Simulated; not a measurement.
Start from this file.

```yaml
crystal:
  lattice:
    - [4.13000, 0.00000, 0.00000]
    - [0.00000, 4.13000, 0.00000]
    - [0.00000, 0.00000, 4.13000]
  atoms:
    - { symbol: W, position: [0.00000, 0.00000, 0.00000] }
    - { symbol: N, position: [0.50000, 0.00000, 0.00000] }
    - { symbol: W, position: [0.00000, 0.50000, 0.50000] }
    - { symbol: N, position: [0.50000, 0.50000, 0.50000] }
    - { symbol: W, position: [0.50000, 0.00000, 0.50000] }
    - { symbol: N, position: [0.00000, 0.00000, 0.50000] }
    - { symbol: W, position: [0.50000, 0.50000, 0.00000] }
    - { symbol: N, position: [0.00000, 0.50000, 0.00000] }
```

Question: Work out the structure from the coordinates.

Answer: Its composition is WN. The symmetry is that of Fm-3m (No. 225), on a face-centred cubic lattice. Type of structure: rock salt (NaCl type). The cell has 8 atoms, namely 4 W, 4 N. Each W atom is coordinated by twelve W and six N (2.92 Å to W, 2.06 Å to N). Around each N lie six W in an octahedral arrangement at 2.06 Å. The bonds build a three-dimensional framework.

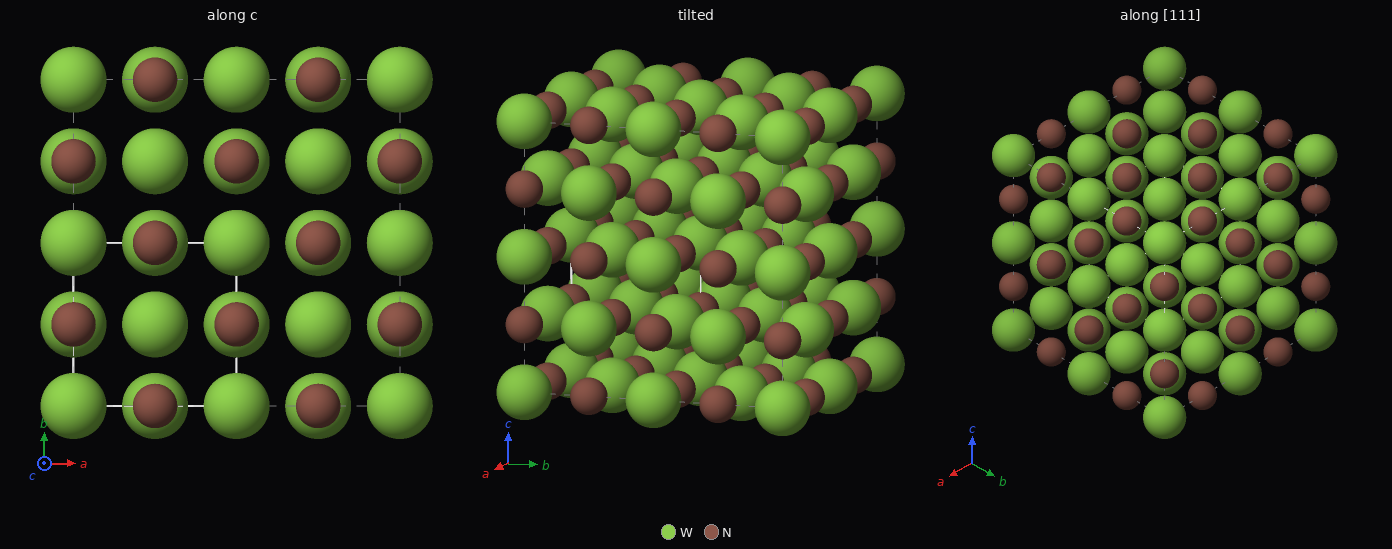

View along the c axis, slightly off an axis and along [111], drawn as a spheres-only model. The conventional unit cell (solid box) is repeated to 2×2×2 cells.

The initial geometry was a structure as deposited in the Crystallography Open Database. Earlier steps of the study may have refined or changed the cell and positions. An electronic-structure calculation with the program was run on it.

At this level of theory the cell isn't at rest (compressed, at 66 GPa), so its distances can differ from those at equilibrium, the more so the softer the solid.

Timing: the PBEsol single point behind this (2 atoms in its input) took 1.9 s of wall time on one thread (processor not recorded). The command was `dft run input.yaml --threads 1 --pin off --max-ram 1228MiB --backend cpu --events-out ev --progress --plain --runs-dir out`. The program was a development build.
